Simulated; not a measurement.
Ga$_{24}$SbP$_{23}$ (cell with a defect)

```
Ga Sb P
1.0
     7.76219    0.00000   -6.39383
    -3.88110   -6.72226   -6.39383
    -3.88110    6.72226   -6.39383
Ga Sb P
24 1 23
Cartesian
  0.0000 -2.2407 -3.3944
  -1.9421 1.1236 -9.6034
  5.8268 1.1046 -9.5649
  3.8846 -2.2410 -9.6034
  -0.0163 4.4848 -9.5648
  1.9297 1.1119 -9.5760
  1.9386 1.1175 -3.2096
  1.9516 1.1328 -15.9587
  -3.8684 -2.2458 -9.5760
  1.9386 -5.5883 -9.5760
  3.8811 4.4815 -9.6192
  0.0000 -2.2407 -9.5921
  5.6645 -1.0333 -6.3235
  3.8843 2.0611 -12.7173
  -0.0210 -4.4551 -12.7916
  1.9260 -1.1069 -6.4271
  -5.6677 -1.0278 -12.7173
  -0.0139 2.2384 -6.3792
  -3.8721 -4.4924 -6.3792
  0.0049 2.2539 -12.7731
  1.9282 -1.1517 -12.7916
  0.0190 -4.4757 -6.4271
  -1.9073 -1.1154 -12.7916
  -1.9450 -1.1397 -6.4271
  -3.8811 4.4815 -7.2051
  -1.9228 1.0825 -7.2138
  5.7981 1.1591 -7.1792
  3.8395 -2.2371 -7.2138
  0.0453 4.4825 -7.1792
  1.9269 1.1328 -7.1953
  -1.9165 -5.5676 -7.2138
  1.9188 1.0806 -13.5731
  -3.8851 -2.2589 -7.1953
  -1.9229 1.1260 -13.5892
  0.0000 -2.2408 -13.6160
  0.0000 -2.2408 -7.2072
  -1.9624 -1.1081 -4.0514
  -3.8808 2.2156 -10.4453
  3.8830 2.2089 -10.3531
  1.9381 -1.1248 -10.3996
  1.9621 -1.1076 -4.0515
  0.0021 2.2496 -10.3854
  -0.0087 2.2382 -3.9915
  3.8877 -4.4877 -10.3854
  -5.7950 -1.1029 -10.3531
  -0.0026 -4.4772 -10.3996
  1.9121 5.6162 -10.3530
  -1.9356 -1.1203 -10.3996
```

The calculation used an electronic-structure code, DFT PBE, scalar-relativistic, plane waves, PAW.

In a PAW calculation such maps are meaningful between the atoms, not at the nuclei.

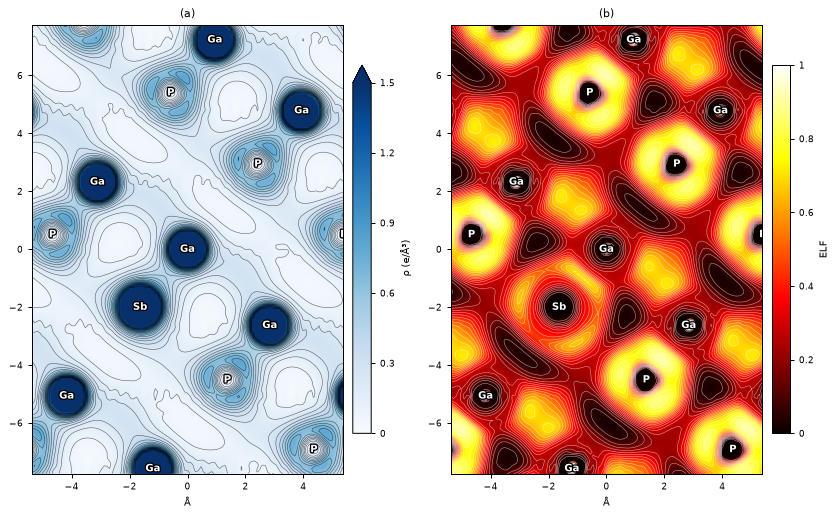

Figure 1. (a) valence charge density (pseudo); (b) ELF on the (011̄) plane of the calculation cell.

### Read the bonding off the picture.

The section cuts through Ga, Sb and P sites.
Ga–P (2.39 Å): the density is about 0.53 e/Å³ at the midpoint; the ELF peaks at about 0.90 in the valence shell of P, 0.9 Å from its nucleus, and is about 0.75 at the midpoint.
Ga–Sb (2.58 Å): the density is about 0.46 e/Å³ at the midpoint; the ELF peaks at about 0.70 between the atoms.
Between the atoms the lowest density in this plane is 0.01 e/Å³.
The features right at Ga lie inside the PAW spheres, where the map follows smoothed inner orbitals and isn't to be read closely.

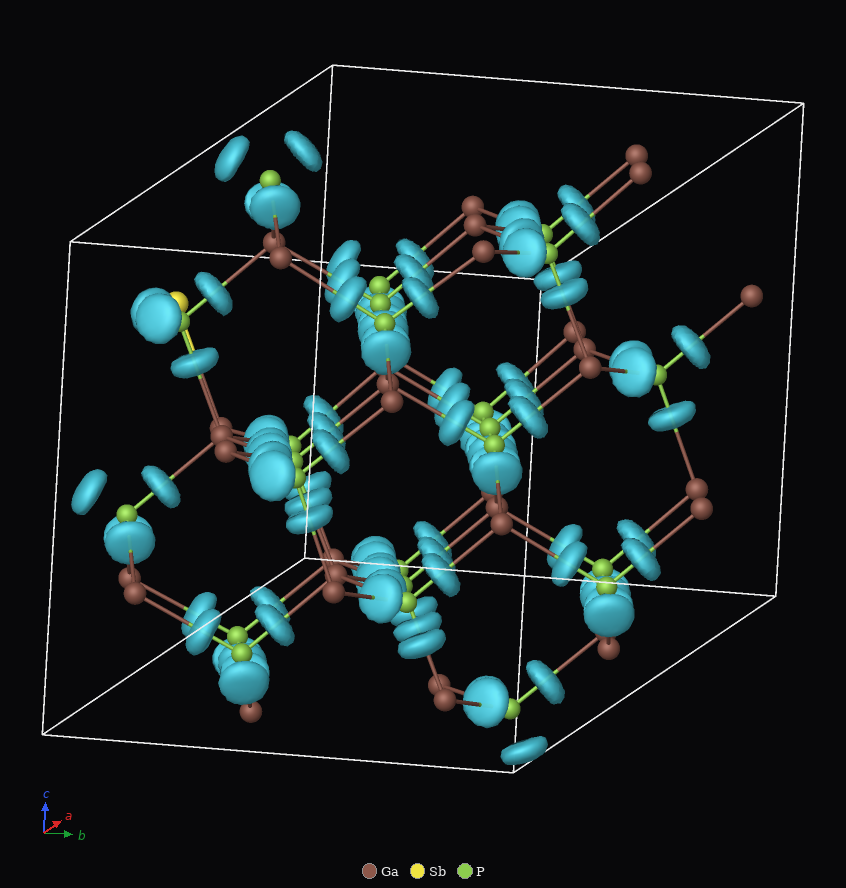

Figure 2. Isosurface of the electron localisation function at 0.85 (cyan), seen at an oblique angle. Core shells and regions of very low density are left out. Sticks mark near contacts.

### What do the ELF domains correspond to?

The ELF exceeds this value in 92 lobes of the valence shell of P pointing towards Ga (polar bonds), counted in one cell of 48 atoms. Any copies at cell faces, edges or corners count once. Profiles from the grid: Ga–P (2.36 Å): the ELF peaks at about 0.90 in the valence shell of P, 0.9 Å from its nucleus, and is about 0.75 at the midpoint.

### Metal or insulator at this level of theory?

It is gapped, with a Kohn–Sham gap of 1.6 eV on the k-point mesh, an upper bound to the gap of this method.

The PBE relaxation behind this (48 atoms in its input) took 68 s (wall time) on 4 threads of Intel Xeon 6975P-C (Granite Rapids), with a peak memory of 2.8 GiB. The command was `dft run input.yaml --threads 4 --pin off --max-ram 6144MiB --backend cpu --events-out ev --progress --plain --runs-dir out`. The host was shared, and the program was a development build.
